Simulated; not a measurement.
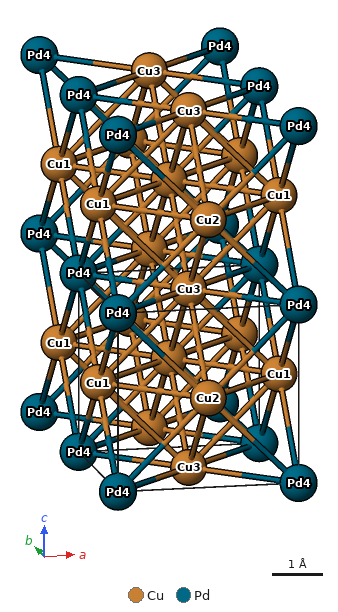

The starting point is a symmetric starting cell of Cu3Pd. Style: ball-and-stick. Shown: the cell of the calculation, repeated 1 × 2 × 2 with one cell outlined, slightly off an axis.

Method: DFT PBE, scalar-relativistic, plane waves, PAW. Set-up: plane-wave cutoff 420 eV; k-point mesh 12 × 12 × 12; occupations gaussian; smearing width 0.1 eV; no spin polarisation.

The variant: The cell is strained by +0.3 % along c and −5.7 % across it (volume −10.7 %), the atoms keeping their fractional coordinates. No relaxation follows. The starting cell wasn't computed here and needn't be at equilibrium, so the pressure needn't be due to the change alone.

### Predict the response.

Among the bonded contacts that change: Cu–Pd 2.614 → 2.466 Å, Cu–Cu 2.614 → 2.466 Å, Cu–Pd 2.601 → 2.532 Å, Cu–Cu 2.601 → 2.532 Å. The space group stays P4/mmm (No. 123). The pressure is 30.5 GPa (not all of it need come from the change, since the unchanged cell can be under pressure at this level too). The principal stresses (compression positive) are 26.8 GPa along c and 32.4 GPa across it. All forces vanish by symmetry.

The changed structure in the same view:

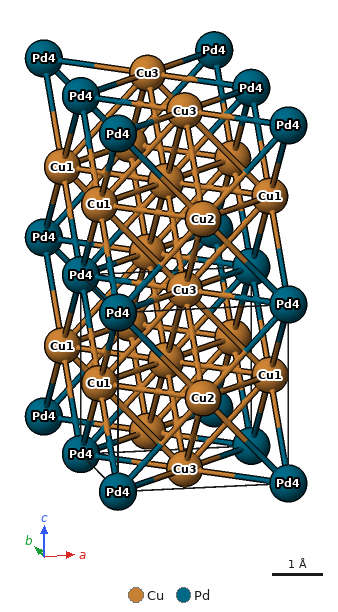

Timing: the PBE single point behind this (4 atoms in its input) needed 27 s of wall time on one thread (processor not recorded). The command was `dft run input.yaml --threads 1 --pin off --max-ram 1331MiB --backend cpu --events-out ev --progress --plain --runs-dir out`. The program was a development build.
